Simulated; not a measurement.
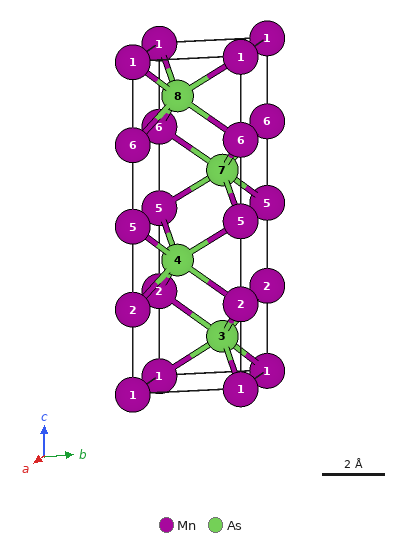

The input geometry (ball-and-stick view of the cell of the calculation, seen slightly off an axis; atoms are numbered from 1 in the order of the input). An atom can appear more than once, as a periodic image.

## Band-structure calculation, with input and output: MnAs

- system: MnAs (8 atoms in the cell)
- method: DFT PBE, scalar-relativistic, plane waves, PAW, spin-polarised

The structure derives from an entry of the Crystallography Open Database. Figures and captions count atoms from 1; the log counts them from 0 in places.

Output
```
Warning: checkpoint.read: spin seed differs: saved 1e0c4a285ec7…, current 51ee8c550c0a…; the loaded state replaces the seed-built initial guess (but the starting_ns of a DFT+U solve that opens without the state's occupation matrices), so the run may converge into the producing seed's basin, or, where the symmetry group that follows from this deck's starting moments and starting_ns does not hold the saved magnetisation, lose that magnetisation at its first build. Where atoms have moved since the state was saved, this difference can also decide whether moments are moved with them. A self-consistent run of this deck without the state starts from its starting moments and, under a DFT+U term, its starting_ns
scf.n_extra_bands = 39 over 60 filled bands (N_el = 120.0): the run solves 99 bands
Engine: dft, x86_64-unknown-linux-gnu
Pseudopotentials: kind: paw
Pseudopotential: Mn, paw, valence charge 15, recommended cutoff 420 eV (normal), Mn.paw
Pseudopotential: As, paw, valence charge 15, recommended cutoff 420 eV (normal), As.paw
Functional definition: PBE
  parameter kappa = 0.804
  parameter beta = 0.06672455060314922
  exchange = pbe_x(kappa = kappa, mu = beta*pi^2/3)
  correlation = pbe_c(beta = beta)
Crystal: 8 atoms, lattice volume = 126.020 Å³
Basis set: ecut = 420 eV, 2425 PW (Γ), exchange–correlation on 50×50×150 points (8 copies of the dense FFT grid, shifted against one another)
Bands: 99, of which v1, the nominal top of the filled ones, is band 60 counted from 1 (59 counted from 0)
Symmetry: 12 space group operations
Space group: P-6m2 (ITA 187), of the structure as read, at distance tolerance 5.0e-5 Å
Magnetic group: BNS 187.209 (UNI 1439), of the structure as read, at distance tolerance 5.0e-5 Å
k-points: 57 of 576 (time reversal used)
Non-local potential: Mn, projectors of the file, l = 0: 3, l = 1: 2, l = 2: 3, l = 3: 1
Non-local potential: As, projectors of the file, l = 0: 2, l = 1: 2, l = 2: 3, l = 3: 1
PAW form: soft (Blöchl's): semilocal exchange-correlation on the pseudo side does not see the compensation charge
PAW one-centre angular grid: Mn, 590 points (default); XC on 64 Gauss nodes
PAW one-centre angular grid: As, 590 points (default); XC on 64 Gauss nodes
Initial density: read from a saved state, or passed on in memory by an earlier SCF of this step, an earlier step, the calling program or the single point that the run made first
Stability of the state it starts from, as read at its close in the collinear treatment: not read negative (Ritz values of 1 − χ₀K, real part plus size of imaginary part, from 0.69 to 1.2, by its mixing steps under the symmetry group of the SCF that read it); its run was given moments
Starting moments: Σ|m| = 12.02 μB on 4 of 8 sites; this step starts from the density that it was given
Initial wavefunctions: pseudopotential atomic-orbital guess
Functional: x = pbe(κ = 0.804, μ = 0.2195149727645171), c = pbe(β = 0.06672455060314922)
iter 1 solved again at ethr=1.49e-8 eV; its pass at ethr=3.10e-3 eV (dr2=1.78e-5 eV) is discarded
SCF iter   1: F=—  HF=-35021.681198 eV  |F-HF|=—  |Δ(HF+E_count)|=         —  Δρ=1.49e-7 (↑1.09e-7 ↓1.49e-7)  dr2=3.10e-11  dr2_m=4.90e-12  M=0.574 μB ∫|m|=12.190 μB  β_m=0.30  ethr=1.49e-8  ⟨swp⟩=5.7  Hψ=78827  notcnv=0  defer=10
eigensolver tolerance schedule: the retry pair's looser diagonalisation over-reported the residual by 574808.50 of it (diagonalisation noise at an unbounded share of the residual, at the tolerance the schedule requests for it); recorded, not acted on — ethr = c·dr2/N_el stays at c = 1.0e-1
preconditioner: auto → Kerker (q_TF=auto, 2.706 Å⁻¹)  [metal: Δε(μ)=0.006 eV  Ē_g=12.881 eV  σ=0.050 eV  W_gap=0.07  n_scr=50 (ndim 8)  ℏωp=22.9 eV  f_vac=0.000  D(μ)=4.39/eV (n_scr^D=38)]
spin=Collinear: Kerker preconditioning applied to the charge; magnetization (m = ρ↑ − ρ↓) channel mixes plain (no charge-response kernel on spin).
SCF iter   2: F=-35021.681201 eV  HF=-35021.681201 eV  |F-HF|=2.18e-11  |Δ(HF+E_count)|=   3.35e-6  Δρ=1.09e-7 (↑7.17e-8 ↓1.09e-7)  dr2=1.30e-11  dr2_m=4.49e-12  M=0.574 μB ∫|m|=12.190 μB  ethr=1.00e-12  ⟨swp⟩=8.2  Hψ=39872  notcnv=0
SCF 1 converged in 2 iterations: F = -35021.681201 eV  dr2 = 1.30e-11
  greatest PAW one-centre occupation: 1.001 electrons in one spin orbital (limit 2), on the Mn atom at site 1 (counted from 0), in its partial waves of l = 1
NSCF: frozen V_eff on 129 k-points
NSCF: frozen V_eff on 148 k-points
SCF converged after 2 iterations
Magnetization: 0.5742 μB (60.2871 up, 59.7129 down)
Absolute magnetization: 12.1916 μB (∫|ρ↑−ρ↓|, with the PAW one-centre terms)
Spin contamination: 5.3881 ħ² per cell (⟨S²⟩ above its minimum at these occupations)
Per-site moments (μB) at R_I (Å): [(2.8659786584622484, 1.03645337371448), (2.8659786584622506, 1.0364533737144799), (-0.09035911584239284, 1.0428832290524745), (-0.0027046753333334022, 1.0337231846984127), (-2.602961950965271, 1.0296056513186058), (-2.6029619509652715, 1.0296056513186056), (0.10252580227996598, 1.0296056513186056), (-0.0027046753333334443, 1.0337231846984125)]
Free energy (F): -35021.681201 eV
Harris-Foulkes:  -35021.681201 eV  (|F-HF|=2.18e-11)
Internal energy: -35021.675720 eV  (E = F + TS)
E sigma→0 (E₀):  -35021.678460 eV
Entropy (-TS):   -0.005482 eV (-0.685 meV/atom)
Fermi energy:    14.536506 eV
--- Per-component energies (eV) ---
  E_band       = -1688.426115
  E_kinetic    = 1638.192814
  E_local      = -13731.824711  (includes V_loc(G=0)·N_el)
  E_nonlocal   = -1700.436240
  E_hartree    = 6647.290583
  E_xc         = -772.852061
  E_vxc        = -901.235664  (∫ρ·V_xc dr)
  E_paw        = -12554.116260  (= ΣΔE_a)
  E_vpaw       = -287.703872  (= ΣTr[D̂ρ^β])
  E_aug_tail   = -0.000005  (compensation charges beyond the density's cutoff)
  E_ewald      = -14547.929839
  E_smearing   = -0.005482  (= −TS)
  E_closure    = 0.000000  (closes the sum)
  Σ components = -35021.681201   (vs F -35021.681201, Δ=0.00e0)
--- Forces (eV/Å), atoms counted from 1 ---
  atom   1  Mn    -0.00000000    -0.00000000    -0.00116049
  atom   2  Mn    -0.00000000    -0.00000000     0.00116049
  atom   3  As    -0.00000000     0.00000000     0.00000000
  atom   4  As     0.00000000    -0.00000000    -0.00091721
  atom   5  Mn    -0.00000000     0.00000000     0.00048049
  atom   6  Mn    -0.00000000     0.00000000    -0.00048049
  atom   7  As    -0.00000000     0.00000000     0.00000000
  atom   8  As     0.00000000    -0.00000000     0.00091721
  max |Σ_I F_I| component: 2.60e-17 eV/Å
--- Stress (GPa, compression-positive) ---
       -0.004532       0.000000       0.000000
        0.000000      -0.004532       0.000000
        0.000000      -0.000000       0.001568
  P = ⅓ Tr σ = -0.0025 GPa (-0.025 kbar)
--- Band table (eV; the first three rows and the last of 114) ---
  k-point 0 ↑: bands = ["-66.3815", "-66.3759", "-63.3288", "-63.3180", "-35.1820", "-35.1820", "-35.1762", "-35.1762", "-35.0934", "-35.0342", "-32.2173", "-32.1446", "-32.1446", "-32.1335", "-32.1335", "-32.1133", "-21.3998", "-21.3998", "-21.3998", "-21.3764", "-21.3764", "-21.2885", "-21.2885", "-21.2779", "-21.2733", "-21.2733", "-21.2151", "-21.2151", "-21.2149", "-21.2149", "-21.2147", "-21.2147", "-21.1842", "-21.1842", "-21.1842", "-21.1842", "0.8713", "1.9003", "1.9660", "3.7603", "7.9241", "10.4806", "10.4806", "10.6692", "10.9240", "11.2457", "11.2457", "11.7343", "11.7343", "11.8790", "11.8790", "11.9931", "12.2625", "12.2625", "13.5396", "13.5396", "13.7700", "14.3607", "14.3607", "14.6595", "15.1352", "15.1352", "15.2459", "15.2459", "16.2877", "16.3889", "17.0866", "17.0866", "17.4887", "17.4887", "18.4324", "18.7018", "18.7018", "20.4781", "20.6623", "20.8443", "21.6036", "21.6036", "22.3879", "22.3879", "22.4206", "22.4206", "24.5692", "24.6075", "25.4440", "25.4440", "25.5892", "25.7297", "26.3879", "26.3879", "26.6014", "26.6014", "26.7793", "27.9048", "28.1218", "28.2204", "29.4767", "29.4767", "29.4967"]
  k-point 1 ↑: bands = ["-66.3815", "-66.3760", "-63.3288", "-63.3180", "-35.1820", "-35.1820", "-35.1762", "-35.1762", "-35.0934", "-35.0342", "-32.2173", "-32.1446", "-32.1446", "-32.1335", "-32.1335", "-32.1133", "-21.3998", "-21.3998", "-21.3998", "-21.3764", "-21.3764", "-21.2885", "-21.2885", "-21.2779", "-21.2733", "-21.2733", "-21.2151", "-21.2151", "-21.2150", "-21.2150", "-21.2147", "-21.2147", "-21.1842", "-21.1842", "-21.1842", "-21.1842", "0.9381", "1.4867", "2.4711", "3.5454", "8.2280", "9.9506", "10.5017", "10.5017", "11.1428", "11.1428", "11.1581", "11.7945", "11.7945", "11.9213", "11.9213", "12.2025", "12.3274", "12.3274", "13.3572", "13.3572", "13.9897", "14.3735", "14.3735", "14.7635", "15.1195", "15.1195", "15.4977", "15.4977", "15.9321", "16.2835", "16.7232", "16.7232", "17.7054", "17.7054", "18.6292", "18.6951", "18.6951", "19.8160", "21.0464", "21.4269", "21.6396", "21.6396", "22.0163", "22.0163", "22.9779", "22.9779", "24.1360", "24.6875", "24.6875", "24.9743", "25.1154", "25.5154", "26.5186", "26.7877", "26.7877", "27.2833", "27.2833", "27.3003", "28.3115", "28.3115", "29.0637", "29.2736", "30.0569"]
  k-point 2 ↑: bands = ["-66.3815", "-66.3759", "-63.3288", "-63.3180", "-35.1820", "-35.1820", "-35.1762", "-35.1762", "-35.0934", "-35.0342", "-32.2172", "-32.1446", "-32.1446", "-32.1335", "-32.1335", "-32.1133", "-21.3998", "-21.3998", "-21.3998", "-21.3764", "-21.3764", "-21.2885", "-21.2885", "-21.2779", "-21.2733", "-21.2733", "-21.2150", "-21.2150", "-21.2150", "-21.2150", "-21.2147", "-21.2147", "-21.1842", "-21.1842", "-21.1842", "-21.1842", "1.0924", "1.2043", "3.0309", "3.0608", "8.8772", "9.1167", "10.5265", "10.5265", "11.0583", "11.0583", "11.2121", "11.8162", "11.8162", "11.9662", "11.9662", "12.3356", "12.4399", "12.4399", "13.1578", "13.1578", "14.3179", "14.3830", "14.3830", "15.0070", "15.1127", "15.1127", "15.3608", "15.8630", "15.8630", "16.1852", "16.3171", "16.3171", "17.8297", "17.8297", "18.6878", "18.6878", "19.0253", "19.2496", "21.4009", "21.7225", "21.7225", "21.7943", "21.8195", "21.8195", "23.6746", "23.6746", "23.8277", "23.8277", "24.0362", "24.3350", "25.2731", "25.3410", "26.5620", "26.9191", "27.1958", "27.1958", "27.5627", "27.5627", "28.5638", "28.5638", "28.7185", "28.7185", "29.5669"]
  k-point 56 ↓: bands = ["-66.1992", "-66.1896", "-63.2227", "-63.2166", "-35.0347", "-35.0343", "-35.0248", "-35.0244", "-34.8806", "-34.7891", "-32.0686", "-32.0609", "-32.0605", "-32.0536", "-32.0532", "-32.0020", "-21.3826", "-21.3821", "-21.3718", "-21.3529", "-21.3524", "-21.3018", "-21.3013", "-21.2936", "-21.2923", "-21.2918", "-21.2161", "-21.2161", "-21.2157", "-21.2157", "-21.2134", "-21.2134", "-21.1819", "-21.1819", "-21.1814", "-21.1814", "3.4705", "3.5705", "3.5829", "3.5886", "8.6426", "8.9774", "9.0456", "9.2811", "9.3308", "9.5347", "10.9825", "10.9981", "11.1053", "11.1121", "11.3840", "11.5339", "12.2291", "12.5490", "12.6536", "12.8435", "12.9415", "13.2073", "13.8425", "14.0491", "14.5529", "14.7445", "15.1700", "15.3364", "15.3373", "15.5791", "15.6740", "16.0463", "16.8021", "17.2352", "17.2835", "17.5940", "19.6236", "20.0875", "22.6805", "22.6884", "22.8309", "22.8496", "23.7200", "24.0630", "24.7844", "24.8314", "24.8529", "24.9403", "24.9822", "25.1259", "26.3931", "26.6307", "27.8638", "27.9075", "28.0571", "28.1658", "30.3979", "30.4904", "30.5220", "30.6407", "32.9522", "33.0104", "34.6752"]
--- Löwdin populations: 8 sites ---
  site symbol       q [e]    m [muB]
     0     Mn     14.3575     3.0588
     1     Mn     14.3575     3.0588
     2     As     15.4695    -0.1666
     3     As     15.4855    -0.0080
     4     Mn     14.4150    -2.7861
     5     Mn     14.4150    -2.7861
     6     As     15.3854     0.2075
     7     As     15.4855    -0.0080
  spilling = 0.005243 (of n_electrons = 120.000000)
--- Bader charges: 8 sites ---
  site symbol  charge [e]  shift [e]    m [muB]
     0     Mn      0.6696     0.0024     3.0048
     1     Mn      0.6696     0.0024     3.0048
     2     As     -0.6563     0.0023    -0.1090
     3     As     -0.6688     0.0025    -0.0033
     4     Mn      0.6224     0.0024    -2.7296
     5     Mn      0.6224     0.0024    -2.7296
     6     As     -0.5901     0.0023     0.1393
     7     As     -0.6688     0.0025    -0.0033
  estimated error of the sums over rays = 3.9e-4 e
```

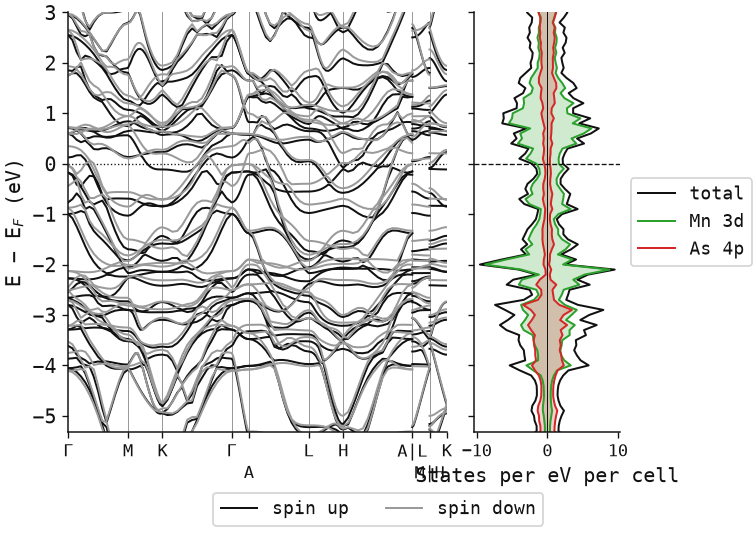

Band structure along Γ–M–K–Γ–A–L–H–A|L–M|H–K and density of states (projected on Löwdin-orthogonalised atomic shells), with energies from the Fermi level. Bands cross the Fermi level: a metal at this level of theory.

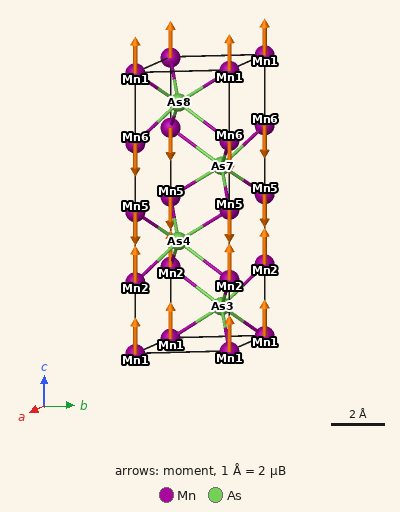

Magnetic moments of the sites as orange arrows (ball-and-stick view of the cell of the calculation, seen slightly off an axis; atoms are numbered from 1 in the order of the input); small moments hardly show. The run is collinear, so the axis drawn is arbitrary. Site moments: Mn1, Mn2 (2.87 μB); Mn5, Mn6 (−2.60 μB); As7 (0.10 μB); As3 (−0.09 μB). They are counted near the atoms and needn't add up to the moment of the cell.

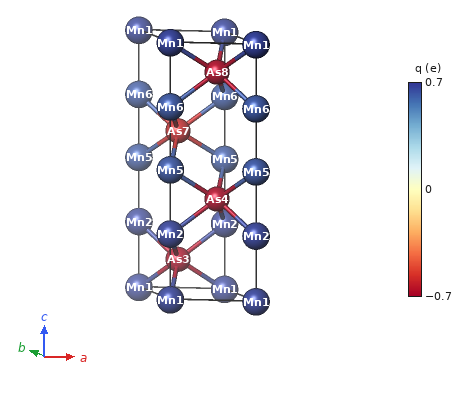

Bader charges, as the colour of each atom (ball-and-stick view of the cell of the calculation, seen slightly off an axis; atoms are numbered from 1 in the order of the input). By element: Mn +0.62 to +0.67 and As −0.67 to −0.59 e.

This output came from the following input.

The input
```yaml
crystal:
  lattice:
    - [3.6458674113, 0.0, 0.0]
    - [-1.8229337056, 3.157413797, 0.0]
    - [0.0, 0.0, 10.9472647206]
  atoms:
    - { symbol: Mn, position: [0.0, 0.0, -0.0029191353], spin: 3.15 }
    - { symbol: Mn, position: [0.0, 0.0, 0.2529191353], spin: 3.15 }
    - { symbol: As, position: [0.3333333333, 0.6666666667, 0.125] }
    - { symbol: As, position: [0.6666666667, 0.3333333333, 0.3782493513] }
    - { symbol: Mn, position: [0.0, 0.0, 0.5024689005], spin: -2.86 }
    - { symbol: Mn, position: [0.0, 0.0, 0.7475310995], spin: -2.86 }
    - { symbol: As, position: [0.3333333333, 0.6666666667, 0.625] }
    - { symbol: As, position: [0.6666666667, 0.3333333333, 0.8717506487] }
basis:
  ecutwfc: 420
  ecutrho_ratio: 4
kpoints:
  mp_grid: { grid: [12, 12, 4] }
  band_path:
    path:
      - [[0.0, 0.0, 0.0], [0.5, 0.0, 0.0], [0.33333333, 0.33333333, 0.0], [0.0, 0.0, 0.0], [0.0, 0.0, 0.5], [0.5, 0.0, 0.5], [0.33333333, 0.33333333, 0.5], [0.0, 0.0, 0.5]]
      - [[0.5, 0.0, 0.5], [0.5, 0.0, 0.0]]
      - [[0.33333333, 0.33333333, 0.5], [0.33333333, 0.33333333, 0.0]]
    npoints: 14
hamiltonian:
  xc: pbe
scf:
  occupations: { method: gaussian, width: 0.05 }
  lower_state_search: "off"
  n_extra_bands: 39
output:
  forces: true
  stress: true
  eigenvalues: true
  populations: true
  dos: { projected: true, de: 0.02, nscf_kmesh: { grid: [18, 18, 6] } }
  bader: true
magnetization:
  spin_polarized: true
checkpoint:
  read: start.run
  write: ck
  compress: false
  write_wavefunctions: false
  write_every: 100000
```

Launch command:
```bash
dft run input.yaml --threads 2 --pin off --max-ram 5120MiB --backend cpu --events-out ev --progress --plain --runs-dir out
```

Summary

| quantity | value |
| --- | --- |
| outcome | converged |
| space group (tolerance 0.01 Å) | P-6m2 (187) |
| electrons treated | 120 |
| free energy | −35021.6812 eV |
| Fermi energy | 14.537 eV |
| gap on the k-point mesh | none (metallic) |
| net moment of the cell | 0.57 μB |
| integrated absolute moment | 12.19 μB |
| pressure | 0.00 GPa |
| largest force (length of the vector) | 0.001 eV/Å |
| hardware | 2 threads of Intel Xeon @ 2.50GHz (Skylake/Cascade Lake), 16 GiB of memory available, shared host |
| wall time | 5.1 min (CPU time 10 min) |
| peak memory | 2.2 GiB |

Notes

Warnings of the run: no lower state was ruled out.
